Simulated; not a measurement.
## Single-point calculation of Si16C16O (part 3 of 4)

Si16C16O (slab, 33 atoms in the cell); DFT PBE+D3(BJ), scalar-relativistic, plane waves, PAW, PAW set soft_1, spin-polarised; cutoff 420 eV, 6×6×1 k-mesh, Gaussian smearing of 0.05 eV, collinear spins. The structure derives from an entry of the Crystallography Open Database.

## Log, continued
```
SCF iter  38: F=—  HF=-14750.841692 eV  |F-HF|=—  |Δ(HF+E_count)|=   1.89e-7  Δρ=4.07e-6 (↑2.05e-6 ↓4.07e-6)  dr2=3.00e-7  dr2_m=3.70e-8  M=2.000 μB ∫|m|=7.314 μB  β_m=0.81  ethr=3.94e-10  p=-0.131 e·Å  D=-2.88e-2 V/Å  ΔV_dip=0.73 eV  dr2_dipole=4.83e-10  V_vac-E_F(+/−)=6.54/5.82 eV  ⟨swp⟩=2.5  Hψ=5666  notcnv=0  defer=1126
SCF iter  39: F=—  HF=-14750.841692 eV  |F-HF|=—  |Δ(HF+E_count)|=   2.65e-8  Δρ=3.54e-6 (↑1.38e-6 ↓3.54e-6)  dr2=1.35e-7  dr2_m=2.43e-8  M=2.000 μB ∫|m|=7.314 μB  β_m=0.72  ethr=2.24e-10  p=-0.131 e·Å  D=-2.88e-2 V/Å  ΔV_dip=0.73 eV  dr2_dipole=4.60e-10  V_vac-E_F(+/−)=6.54/5.82 eV  ⟨swp⟩=2.8  Hψ=6615  notcnv=0  defer=1126
SCF iter  40: F=—  HF=-14750.841692 eV  |F-HF|=—  |Δ(HF+E_count)|=   6.62e-8  Δρ=3.68e-6 (↑1.17e-6 ↓3.68e-6)  dr2=3.69e-7  dr2_m=2.83e-8  M=2.000 μB ∫|m|=7.314 μB  β_m=0.86  ethr=7.46e-11  p=-0.131 e·Å  D=-2.88e-2 V/Å  ΔV_dip=0.73 eV  dr2_dipole=1.66e-7  V_vac-E_F(+/−)=6.54/5.82 eV  ⟨swp⟩=35.6  Hψ=57902  notcnv=0  recentre
SCF iter  41: F=-14750.841692 eV  HF=-14750.841692 eV  |F-HF|=9.43e-8  |Δ(HF+E_count)|=   3.31e-8  Δρ=1.78e-6 (↑8.54e-7 ↓1.78e-6)  dr2=9.93e-8  dr2_m=7.53e-9  M=2.000 μB ∫|m|=7.314 μB  ethr=7.46e-11  p=-0.131 e·Å  D=-2.88e-2 V/Å  ΔV_dip=0.73 eV  dr2_dipole=4.91e-8  V_vac-E_F(+/−)=6.54/5.82 eV  ⟨swp⟩=10.5  Hψ=29330  notcnv=0
SCF 1 converged in 41 iterations: F = -14750.841692 eV  dr2 = 9.93e-8
  greatest PAW one-centre occupation: 0.886 electrons in one spin orbital (limit 2), on the O atom at site 32 (counted from 0), in its partial waves of l = 0
```

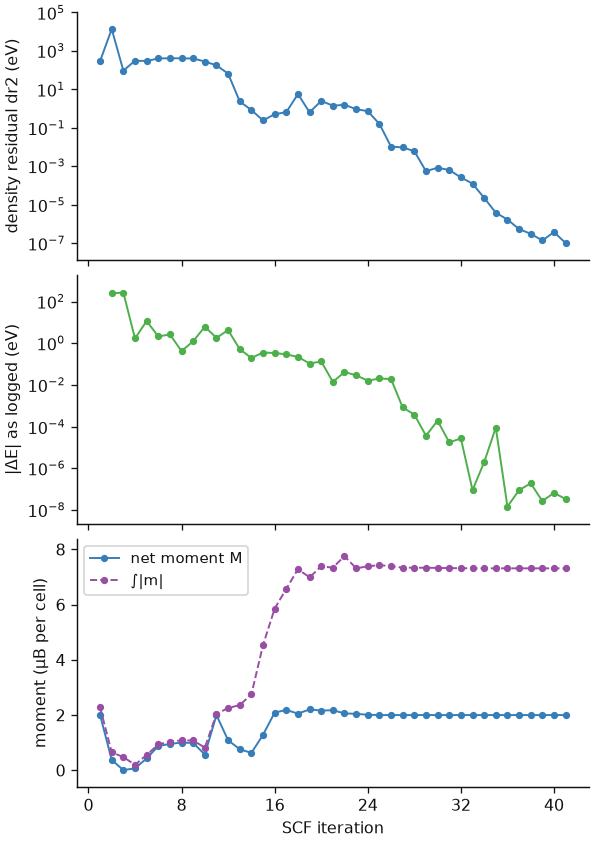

Figure 1. Convergence of the self-consistent field: density residual dr2, size of the energy change and magnetic moment against the SCF iteration. The residual falls unevenly and jumps up by a factor of two or more 6 times on the way down. The net moment starts and ends at 2.0 μB per cell, with excursions between 0.0 and 2.2 on the way.

```
WARN: The output density's exchange-correlation potential varies sharply where the density is thin. Do not read a vacuum level from v_tot or v_xc, or from such a field of the output density. On a cell that repeats whose density bears no net charge and no dipole along the vacuum's axis use v_es (v_loc + v_h of the components); under efield.dipole_correction with no amplitude use v_es + v_field, which holds any external_charges[].barrier, or the levels of the report's work_function block, which leave it out; under a non-zero efield.amplitude the vacuum is tilted and has no level; on a cell that repeats and bears such a dipole with no correction it is tilted too, and efield.dipole_correction with no amplitude gives each side of its ramp a level where efield: is served; in a cell that repeats whose density bears a net charge (total_charge, or a fill off its count) it is curved and has none; of a slab under crystal.periodic whose density bears no net charge use v_es, which has a level on each side, short of where the two are joined; of another it falls or rises all the way out and has none; of a slab beside external_charges read slab_vacuum_level instead, which it has where they leave it neutral. The grid or the basis barely resolves most such structure, and the values can differ between equally converged runs; as a rule a tighter scf.convergence.dr2_threshold does not remove it. Where the density itself ripples (under the LDA too) a higher basis.ecutwfc lessens it. The files hold the spikes' plane waves up to the density's cutoff. Files: v_tot_of_output_density and the like, and their columns of v_z.tsv (output.write_potential); v_xc_of_output_density and the like, and their columns of v_comp_z.tsv (output.write_potential_components). Measured: with its Gaussian average of σ = 0.25 Å subtracted twice, the exchange-correlation potential is over 0.1 eV at 867 of the grid points where the equally averaged density (valence and model cores) is under 1e-3 e/Å³, and 0.335 eV at the most among them, at an averaged density of 8.0e-4 e/Å³. The input density's (outcome.potential() and, of a run that writes arrays, v_tot and v_xc) is over 0.1 eV, so measured, at 639 points of its own thin density, 0.356 eV at the most. See output.write_potential in the manual, Limitations
SCF converged after 41 iterations
Magnetization: 2.0000 μB (68.0000 up, 66.0000 down)
Absolute magnetization: 7.3222 μB (∫|ρ↑−ρ↓|, with the PAW one-centre terms)
Spin contamination: 2.3243 ħ² per cell (⟨S²⟩ above its minimum at these occupations)
Per-site moments (μB) at R_I (Å): [(0.386284964579904, 0.7753562035937461), (0.38674128813455905, 0.7753562035937465), (0.39109202720389546, 0.7753562035937462), (0.3835672390901997, 0.7753562035937467), (0.004406016222164682, 0.7753562035937461), (0.00430319711262825, 0.7753562035937465), (0.0048630856029326435, 0.7753562035937462), (0.004635366001104413, 0.7753562035937467), (0.05423826089097427, 0.7753562039409627), (0.052539326711930845, 0.7753562039409632), (0.054659482958801076, 0.7753562039409628), (0.05398740163222491, 0.7753562039409634), (0.0037057332234138453, 0.7753562039409627), (0.00333225141622457, 0.7753562039409632), (0.003963476569599392, 0.7753562039409628), (0.004112026614076847, 0.7753562039409634), (-0.004639348752263039, 0.7706009374688814), (-0.006685229911890323, 0.7706009374688817), (-0.0053422202634434484, 0.7706009374688815), (-0.0036546367009567, 0.770600937468882), (-0.013246891303149592, 0.7706009374688814), (-0.012100438876329897, 0.7706009374688817), (-0.015169533196375328, 0.7706009374688815), (-0.01420186123870691, 0.770600937468882), (-0.04312152732549079, 0.7681045332892856), (-0.040863336463002636, 0.768104533289286), (-0.048845422259253445, 0.7681045332892857), (-0.04561851676443591, 0.7681045332892863), (-0.09106441333580105, 0.7681045332892856), (-0.06196450316851506, 0.768104533289286), (-0.13473762155103178, 0.7681045332892857), (-0.11379891442466625, 0.7681045332892863), (1.1128488470436422, 1.1727315882146805)]
Free energy (F): -14750.841692 eV
Harris-Foulkes:  -14750.841692 eV  (|F-HF|=9.43e-8)
Internal energy: -14750.829912 eV  (E = F + TS)
E sigma→0 (E₀):  -14750.835802 eV
Entropy (-TS):   -0.011780 eV (-0.357 meV/atom)
Fermi energy:    0.841208 eV
Dipole field:    D = -0.028922 V/Å  (p = -0.131941 e·Å, saw-weighted, corrected)
Work function:   Φ+ = 6.5462 eV   Φ− = 5.8149 eV
Levels:          The Fermi level and band energies are counted from a zero that moves with the ramp; work functions are not
--- Per-component energies (eV) ---
  E_band       = -827.768373
  E_kinetic    = 2266.628327
  E_local      = -71064.031099  (includes V_loc(G=0)·N_el)
  E_nonlocal   = 780.191304
  E_hartree    = 34595.387238
  E_xc         = -1746.935581
  E_vxc        = -1809.149536  (∫ρ·V_xc dr)
  E_paw        = -9944.682339  (= ΣΔE_a)
  E_vpaw       = -188.543488  (= ΣTr[D̂ρ^β])
  E_aug_tail   = 0.001542  (compensation charges beyond the density's cutoff)
  E_efield     = 0.001908  (sawtooth field / dipole correction)
  E_vefield    = -3.661962  (∫n·V_field dr)
  E_ewald      = 30370.597636
  E_disp       = -7.988848  (pairwise vdW)
  E_smearing   = -0.011780  (= −TS)
  E_closure    = -0.000000  (closes the sum)
  Σ components = -14750.841692   (vs F -14750.841692, Δ=0.00e0)
--- Forces (eV/Å), atoms counted from 1 ---
  atom   1  C      0.00444888     0.00233285     2.49037789
  atom   2  C      0.00269204     0.00115130     2.49141706
  atom   3  C     -0.00627231    -0.00127385     2.49856973
  atom   4  C     -0.00228172    -0.00341545     2.48706469
  atom   5  Si    -0.01789430    -0.00705297    -3.02699823
  atom   6  Si     0.01145575     0.00443356    -3.00047117
  atom   7  Si     0.01600887    -0.02140738    -3.00937700
  atom   8  Si    -0.01292662     0.02358510    -3.01249570
  atom   9  C      0.01514536     0.00692594     1.07759580
  atom  10  C     -0.00956832    -0.00403835     1.09402362
  atom  11  C     -0.01436421     0.01794796     1.09872781
  atom  12  C      0.01138119    -0.02096986     1.09586768
  atom  13  Si     0.01520611     0.00740770    -0.52589970
  atom  14  Si     0.01309951     0.00612045    -0.53186444
  atom  15  Si    -0.01612961    -0.00433555    -0.57268208
  atom  16  Si    -0.00385529    -0.00562586    -0.51614213
  atom  17  C      0.03740497    -0.02151705    -0.18992719
  atom  18  C     -0.00395437     0.03675532    -0.19071940
  atom  19  C     -0.03577043    -0.01003822    -0.04869943
  atom  20  C      0.02396040     0.00442157    -0.20435688
  atom  21  Si    -0.10419865    -0.08478439     0.16022433
  atom  22  Si     0.01112191    -0.00138146     0.47610584
  atom  23  Si     0.08883946    -0.00934009     0.35407602
  atom  24  Si     0.05579635     0.09819193     0.30763324
  atom  25  C     -0.13630189    -0.14104462     0.10870310
  atom  26  C     -0.00992140     0.01010728    -0.85576758
  atom  27  C      0.10034146     0.01794420    -0.24737194
  atom  28  C      0.11923680     0.12397524    -0.16680273
  atom  29  Si    -0.35373620     0.78826636     0.55721018
  atom  30  Si     0.81842735    -0.84450134     1.03043080
  atom  31  Si     0.18021926     0.06428543     0.69173179
  atom  32  Si    -0.36972834    -0.13616053     0.57245166
  atom  33  O     -0.42792341     0.10303233    -2.49253851
  max |Σ_I F_I| component: 9.71e-5 eV/Å
--- Band table (eV; the first three rows and the last of 40) ---
  k-point 0 ↑: bands = ["-16.0990", "-15.9766", "-15.1004", "-13.9943", "-12.8458", "-12.8226", "-12.7983", "-12.4111", "-12.1536", "-12.1159", "-12.0565", "-11.6366", "-11.6326", "-11.6268", "-10.1039", "-10.0957", "-10.0905", "-9.1523", "-9.1015", "-9.0649", "-8.6465", "-8.6435", "-8.6396", "-8.3168", "-7.9105", "-7.8996", "-7.8808", "-6.6111", "-6.6073", "-6.5998", "-5.9813", "-5.1389", "-5.1274", "-5.0786", "-3.9937", "-3.9634", "-3.9608", "-3.6227", "-3.5782", "-3.5561", "-3.3972", "-3.2535", "-3.2146", "-3.2119", "-3.0374", "-3.0258", "-3.0199", "-2.5401", "-2.5295", "-2.5284", "-2.0754", "-2.0743", "-1.7120", "-1.5417", "-1.5349", "-1.3538", "-1.1035", "-1.1013", "-1.0982", "-0.9981", "-0.9978", "-0.7571", "-0.5939", "-0.5340", "-0.5273", "-0.5183", "0.4145", "0.4147", "1.0163", "1.0833", "1.2027", "1.7797", "2.3217", "2.3328", "2.3650", "2.9610", "2.9721", "2.9946", "3.6964", "3.7101", "3.7566", "3.9414", "3.9613", "4.0051", "4.3700", "5.2651", "5.2760", "5.2901", "5.4136", "6.0638", "6.0748", "6.0752", "6.2824", "6.3073", "6.3138", "6.3610", "6.4803", "6.7661", "6.7697", "6.9791", "7.1869"]
  k-point 1 ↑: bands = ["-16.0227", "-15.9323", "-14.9837", "-13.8821", "-13.3705", "-12.9293", "-12.9015", "-12.5307", "-12.2988", "-12.1873", "-12.1299", "-11.7536", "-11.5993", "-11.5885", "-10.2288", "-10.0728", "-10.0638", "-8.9594", "-8.9341", "-8.7719", "-8.4863", "-8.4826", "-8.2602", "-8.2101", "-7.7097", "-7.7066", "-7.3835", "-6.3863", "-6.3787", "-6.0457", "-5.9035", "-5.4144", "-5.2210", "-5.1811", "-4.4914", "-4.4699", "-3.8811", "-3.8084", "-3.7750", "-3.6855", "-3.4834", "-3.4419", "-3.3879", "-3.1400", "-3.0988", "-3.0957", "-2.8212", "-2.7936", "-2.7862", "-2.6923", "-2.4499", "-2.2640", "-2.0513", "-1.7121", "-1.6854", "-1.6056", "-1.5321", "-1.5294", "-1.3243", "-1.1259", "-1.0196", "-0.7473", "-0.5662", "-0.5010", "-0.4512", "-0.4407", "-0.0306", "0.2861", "1.1152", "1.2082", "1.3192", "1.8141", "2.4672", "2.9896", "3.0033", "3.1122", "3.3783", "3.3895", "3.8471", "4.0582", "4.1147", "4.1778", "4.2681", "4.2718", "4.7147", "5.3915", "5.4439", "5.5221", "5.5703", "5.6904", "6.2409", "6.2786", "6.3738", "6.3948", "6.4025", "6.4696", "6.5610", "6.6746", "6.9372", "6.9461", "7.0874"]
  k-point 2 ↑: bands = ["-15.9966", "-15.6008", "-14.6373", "-14.2469", "-13.5510", "-13.3307", "-13.0771", "-13.0517", "-12.3541", "-12.2814", "-12.2307", "-11.9664", "-11.5683", "-11.5523", "-10.7797", "-10.0318", "-10.0223", "-8.5158", "-8.4923", "-8.0549", "-8.0467", "-7.9263", "-7.8320", "-7.2529", "-7.2466", "-7.2120", "-6.2841", "-5.9735", "-5.9607", "-5.8625", "-5.7347", "-5.5765", "-5.5548", "-5.1191", "-5.0977", "-4.7252", "-4.6395", "-4.6049", "-4.0897", "-4.0232", "-4.0051", "-3.9830", "-3.7567", "-3.6119", "-3.3292", "-3.3005", "-2.8880", "-2.8686", "-2.8250", "-2.8213", "-2.7864", "-2.7040", "-2.5029", "-2.3081", "-2.3063", "-2.2133", "-2.0594", "-1.6946", "-1.4568", "-1.3876", "-1.3038", "-0.7862", "-0.7385", "-0.4345", "-0.3297", "-0.3185", "-0.3112", "-0.0402", "1.3420", "1.4823", "1.5820", "1.8466", "2.8236", "3.4661", "3.4883", "3.5186", "4.2217", "4.2556", "4.3305", "4.3697", "4.7090", "4.7368", "4.7554", "4.9786", "5.2253", "5.2443", "5.7374", "5.8185", "5.9493", "6.0059", "6.3637", "6.3708", "6.3971", "6.6676", "6.7154", "6.9009", "7.0024", "7.0891", "7.2749", "7.3276", "7.3655"]
  k-point 19 ↓: bands = ["-15.1026", "-15.0509", "-14.1891", "-14.0998", "-13.9852", "-13.2007", "-13.1599", "-12.9940", "-12.9465", "-12.3434", "-12.2822", "-11.5164", "-11.5022", "-11.0738", "-11.0651", "-9.4948", "-9.4904", "-8.2729", "-8.2593", "-7.7785", "-7.7644", "-7.6675", "-7.5950", "-7.0379", "-7.0229", "-6.1790", "-6.1565", "-6.1148", "-6.0922", "-5.5939", "-5.5750", "-5.3300", "-5.2894", "-5.2262", "-5.1852", "-4.9517", "-4.9442", "-4.9315", "-4.9152", "-4.4939", "-4.4804", "-4.0775", "-4.0642", "-3.3547", "-3.3032", "-3.2916", "-3.2145", "-3.0546", "-3.0359", "-2.8748", "-2.8724", "-2.5641", "-2.4957", "-2.3586", "-2.3543", "-2.1388", "-2.1286", "-1.8302", "-1.8069", "-0.3866", "-0.1506", "-0.1279", "-0.1186", "0.0377", "0.2956", "0.8505", "0.9346", "0.9484", "1.2922", "1.3628", "1.3750", "1.5725", "3.1490", "3.1717", "3.2825", "3.3210", "4.0793", "4.1176", "4.6264", "4.6676", "4.8420", "4.8924", "5.0028", "5.0662", "5.6644", "5.6955", "5.9694", "6.0294", "6.1689", "6.1736", "6.2250", "6.3292", "6.8955", "6.9183", "7.1312", "7.1889", "7.4053", "7.4185", "7.4303", "7.4562", "7.5075"]
--- Löwdin populations: 33 sites ---
  site symbol       q [e]    m [muB]
     0      C      4.6613     0.7717
     1      C      4.6610     0.7726
     2      C      4.6578     0.7814
     3      C      4.6632     0.7662
     4     Si      3.0220    -0.0346
     5     Si      3.0224    -0.0344
     6     Si      3.0212    -0.0326
     7     Si      3.0215    -0.0333
     8      C      4.9401     0.0912
     9      C      4.9413     0.0883
    10      C      4.9403     0.0916
    11      C      4.9403     0.0907
    12     Si      2.9809     0.0059
    13     Si      2.9812     0.0049
    14     Si      2.9795     0.0071
    15     Si      2.9807     0.0070
    16      C      4.9466    -0.0043
    17      C      4.9457    -0.0064
    18      C      4.9468    -0.0074
    19      C      4.9480    -0.0036
    20     Si      2.9723    -0.0467
    21     Si      2.9867    -0.0437
    22     Si      2.9758    -0.0543
    23     Si      2.9757    -0.0511
    24      C      4.9180    -0.0358
    25      C      4.9065    -0.0332
    26      C      4.9149    -0.0395
    27      C      4.9171    -0.0379
    28     Si      3.0622    -0.5046
    29     Si      3.0038    -0.3285
    30     Si      3.1598    -0.7305
    31     Si      3.1153    -0.6089
    32      O      6.4111     1.1744
  spilling = 0.011035 (of n_electrons = 134.000000)
```

## File populations.tsv
```
# site	symbol	l	j	q_up	q_dn
# orbitals = lowdin
# n_electrons = 134.000000
# spilling = 0.011035
0	C	0_2S	-	0.663235	0.581171
0	C	1_2P	-	2.053284	1.363654
1	C	0_2S	-	0.663266	0.581059
1	C	1_2P	-	2.053525	1.363137
2	C	0_2S	-	0.663580	0.580815
2	C	1_2P	-	2.056009	1.357387
3	C	0_2S	-	0.663056	0.581300
3	C	1_2P	-	2.051682	1.367212
4	Si	0_3S	-	0.473290	0.483232
4	Si	1_3P	-	1.020433	1.045059
5	Si	0_3S	-	0.473332	0.483124
5	Si	1_3P	-	1.020695	1.045256
6	Si	0_3S	-	0.473432	0.482971
6	Si	1_3P	-	1.020900	1.043914
7	Si	0_3S	-	0.473384	0.483053
7	Si	1_3P	-	1.020722	1.044362
8	C	0_2S	-	0.589600	0.573509
8	C	1_2P	-	1.926070	1.850967
9	C	0_2S	-	0.589466	0.573739
9	C	1_2P	-	1.925323	1.852747
10	C	0_2S	-	0.589674	0.572612
10	C	1_2P	-	1.926279	1.851726
11	C	0_2S	-	0.589653	0.572965
11	C	1_2P	-	1.925837	1.851826
12	Si	0_3S	-	0.477973	0.475590
12	Si	1_3P	-	1.015440	1.011943
13	Si	0_3S	-	0.477922	0.475724
13	Si	1_3P	-	1.015126	1.012473
14	Si	0_3S	-	0.478018	0.475231
14	Si	1_3P	-	1.015251	1.010961
```

The PBE+D3(BJ) single point behind this (33 atoms in its input) took 3.1 min of wall time on 4 threads of Intel Xeon 6975P-C (Granite Rapids), with a peak memory of 3.5 GiB. Launch command: `dft run input.yaml --threads 4 --pin off --max-ram 12288MiB --backend cpu --events-out ev --progress --plain --runs-dir out`. The host was shared with other jobs. The program was a development build.
